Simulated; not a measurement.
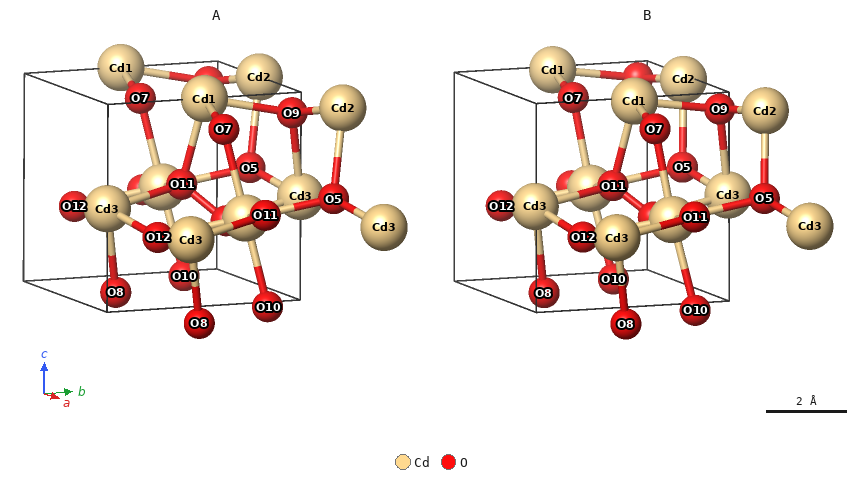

Two geometries of crystalline CdO2 (built on the database structure type), drawn at one scale. One is the start of a relaxation, the other its converged end. A ball-and-stick model of the cell of the calculation, reduced to other axes, repeated 2 × 1 × 1 with one cell outlined, seen slightly off an axis. Lengths and directions refer to the drawn axes.

Level of theory: DFT, PBEsol, plane waves, PAW. Settings: plane-wave cutoff 420 eV; k-point mesh 4 × 4 × 4; occupations fermi dirac; smearing width 0.05 eV; no spin polarisation; cell and atoms relaxed; force threshold 0.01 eV/Å; at most 120 steps.

Which of the two is the end point?

Answer. Structure A is the relaxed one. Case: shaken. A Cd atom moves most relative to the cell: 0.16 Å along [3 2 2]. Largest moves by element: Cd 0.16 Å, O 0.14 Å. The volume changes by −0.9 %, with a 5.302 → 5.299 Å (−0.1 %), b 5.314 → 5.299 Å (−0.3 %), c 5.329 → 5.299 Å (−0.6 %), α 90.7° → 90.0°, γ 91.1° → 90.0°. Some distances before and after: O–O 1.309 → 1.479 Å, Cd–O 2.452 → 2.303 Å, O–O 1.347 → 1.479 Å, Cd–O 2.428 → 2.303 Å. Among the angles between lasting bonds that change: O–Cd–O 169.3° → 180.0°, O–Cd–O 171.9° → 180.0°, Cd–O–Cd 101.4° → 108.9°. The space group (tolerance 0.01 Å) goes from P1 (No. 1) to Pa-3 (No. 205). The energy falls by 98.0 meV per atom in 5 accepted moves (7 points after the start). Largest force component: 3.5 eV/Å at the start, 0.00011 eV/Å at the end. The pressure goes from 5.58 to 0.00 GPa. At 2 points the geometry stayed and the basis and grid were re-selected for the new cell (energy shift of 0.4 meV per atom at most each time).

The PBEsol relaxation behind this (12 atoms in its input) took 77 s (wall time) on one NVIDIA H100 GPU, with 2 threads of AMD EPYC 7R13 (Zen 3). The host was shared with other jobs. The program was a development build.
